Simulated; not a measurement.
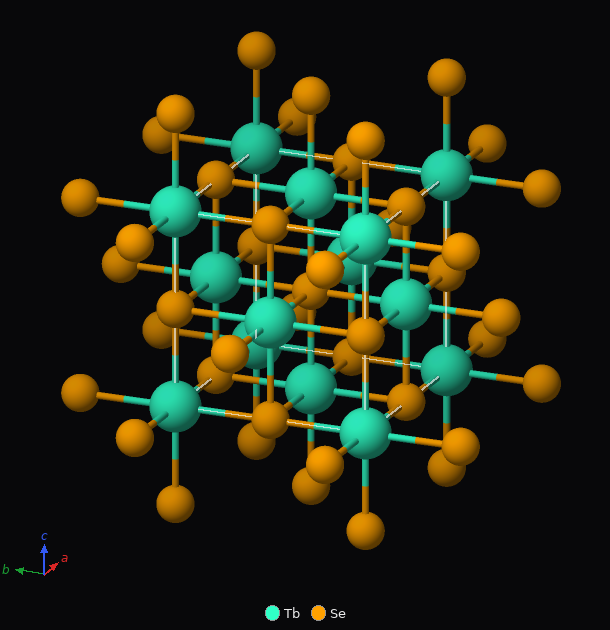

The figure gives a ball-and-stick picture of the atoms, viewed from a general direction. The edges of the conventional unit cell are marked. A few atoms beyond the faces are included.

Describe the crystal.

Its composition is TbSe. The atoms follow space group Fm-3m (No. 225); the Bravais lattice is face-centred cubic. It belongs to the family called rock salt (NaCl type). Atoms per cell: 8 (4 Tb, 4 Se). Tb is linked to six Se in an octahedral arrangement. Se bonds to six Tb in an octahedral arrangement. The bonds build a three-dimensional framework.

Origin of the cell: a structure as deposited in the Crystallography Open Database. The program was used for an electronic-structure calculation on it.

Timing: the run behind this (2 atoms in its input) took 1.2 s of wall time on 2 threads of Arm Neoverse V1, with a peak memory of 0.32 GiB. The host was shared with other jobs. The program was a development build.
